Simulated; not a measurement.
Al3GaN4 (8 atoms in the cell), run with an electronic-structure code.

```
crystal:
  lattice:
    - [4.03472638, 0.0, 8.831e-05]
    - [0.0, 2.50405912, 0.0]
    - [-0.00258901, 0.0, 4.16101782]
  atoms:
    - { symbol: Al, position: [0.5002300423, 0.5, 0.1673295664] }
    - { symbol: Al, position: [0.0009207036, 0.5, 0.8348055932] }
    - { symbol: Al, position: [0.001088065, 0.0, 0.3316926342] }
    - { symbol: Ga, position: [0.4994217138, 0.0, 0.6662009016] }
    - { symbol: "N", position: [0.1111724737, 0.0, 0.6663292503] }
    - { symbol: "N", position: [0.1224543238, 0.5, 0.1671578647] }
    - { symbol: "N", position: [0.6251234799, 0.5, 0.8401923551] }
    - { symbol: "N", position: [0.6231881979, 0.0, 0.3262928345] }
basis:
  ecutwfc: 420
kpoints:
  mp_grid: { grid: [6, 8, 4] }
hamiltonian:
  xc: pbesol
scf:
  occupations: { method: gaussian, width: 0.05 }
  max_iter: 50
output:
  forces: true
  eigenvalues: true
  stress: true
```

Launched with:
```bash
dft run input.yaml --threads 2 --pin off --max-ram 5120MiB --backend cpu --events-out ev --progress --plain --runs-dir out
```

**How does the iteration go?**

Converged, in 8 iterations. The residual falls at every step. The input holds a fault (a lattice far too small). The SCF closed all the same, which doesn't make the results meaningful for the real system.

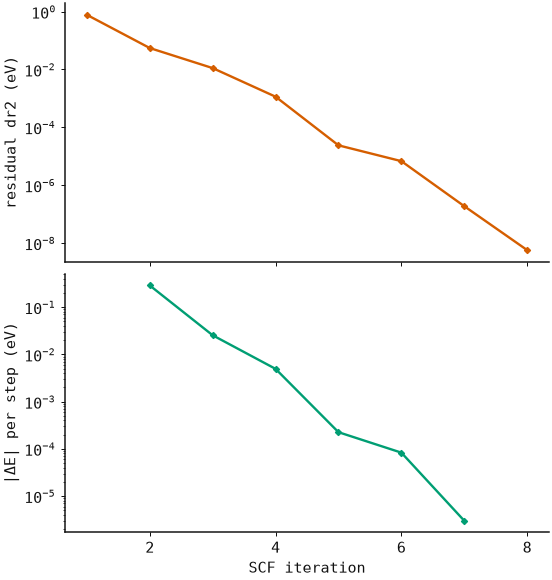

SCF iterations of a calculation: density residual dr2, step-to-step change of the Harris–Foulkes energy. Energy differences below 3 × 10⁻⁶ eV aren't drawn. The starting density is a sum of atomic densities corrected by a trained network.

Run time: the run behind this (8 atoms in its input) needed 1.9 s on 2 threads of AMD EPYC 9R45 (Zen 5), with a peak memory of 0.45 GiB. The host was shared, so the time is rough. The program was a development build.
